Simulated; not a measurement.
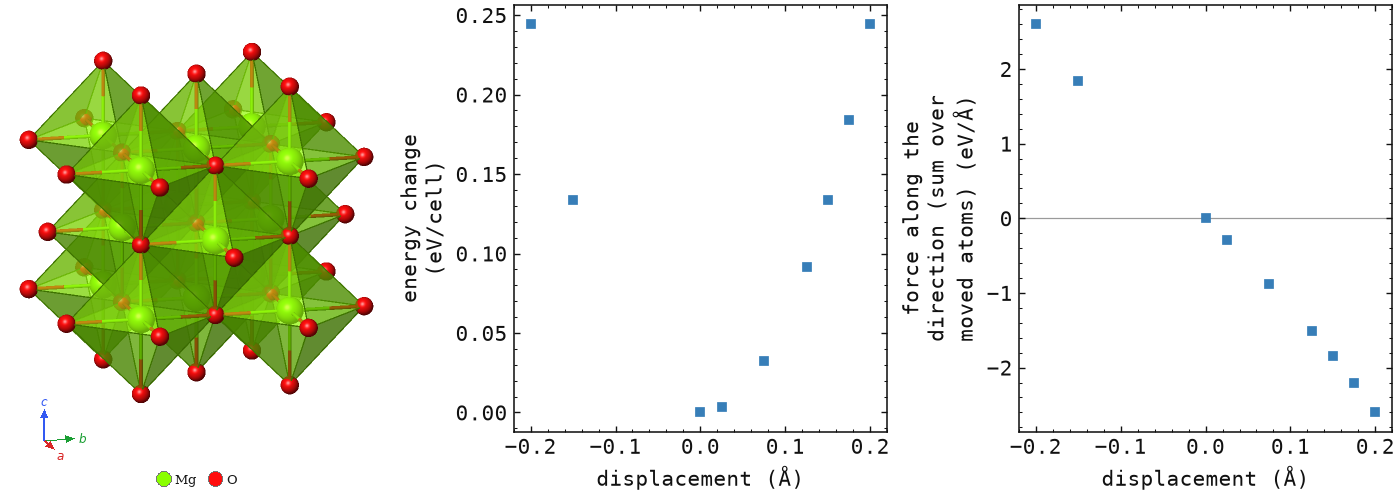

The picture above shows the energy change and force along the direction (sum over moved atoms) against displacement for MgO, space group Fm-3m (No. 225). The cell is drawn beside the plot.

Starting cell:
```xyz
8
Lattice="4.2042 0.0000 0.0000 0.0000 -4.2042 0.0000 0.0000 0.0000 -4.2042" Properties=species:S:1:pos:R:3 pbc="T T T"
Mg    0.0000    0.0000    0.0000
Mg    2.1021   -2.1021    0.0000
Mg    2.1021    0.0000   -2.1021
Mg    0.0000   -2.1021   -2.1021
O     2.1021    0.0000    0.0000
O     0.0000   -2.1021    0.0000
O     0.0000    0.0000   -2.1021
O     2.1021   -2.1021   -2.1021
```

Computed with an electronic-structure code: one atom of a crystal moved along a line, all else fixed, by plane-wave density functional theory with PAW datasets, free energies less that of the undisturbed cell; scalar-relativistic. Level: r2SCAN, no spin polarisation.

- wave cutoff: 500 eV
- k mesh: 6×6×6
- occupations: Gaussian
- smearing width: 0.05 eV
- k shift: (0, 0, 0) (mesh steps)
- start: relaxed
- moved atom: 5
- direction: (−1, 0, 0) (Cartesian unit vector)

The points at displacement −0.15, −0.05, 0.1 and 0.2 follow from computed ones by symmetry.

The points at displacement −0.100 Å, −0.050 Å, 0.050 Å and 0.100 Å are left out of the plot. What values does the calculation give there?

| displacement (Å) | energy change (eV/cell) | force along the direction (sum over moved atoms) (eV/Å) |
| --- | --- | --- |
| −0.100 | 0.0582 | 1.18 |
| −0.050 | 0.0144 | 0.58 |
| 0.050 | 0.0144 | −0.58 |
| 0.100 | 0.0582 | −1.18 |

Cost: 9 of the runs behind this (r2SCAN single point; inputs of 8 atoms) took 8.4 to 32 s of wall time each (median 25 s), on one thread of Arm Neoverse V1. Launch command: `dft run input.yaml --threads 1 --pin off --max-ram 2560MiB --backend cpu --events-out ev --progress --plain --runs-dir out`. The hosts were shared with other jobs. The program was a development build.
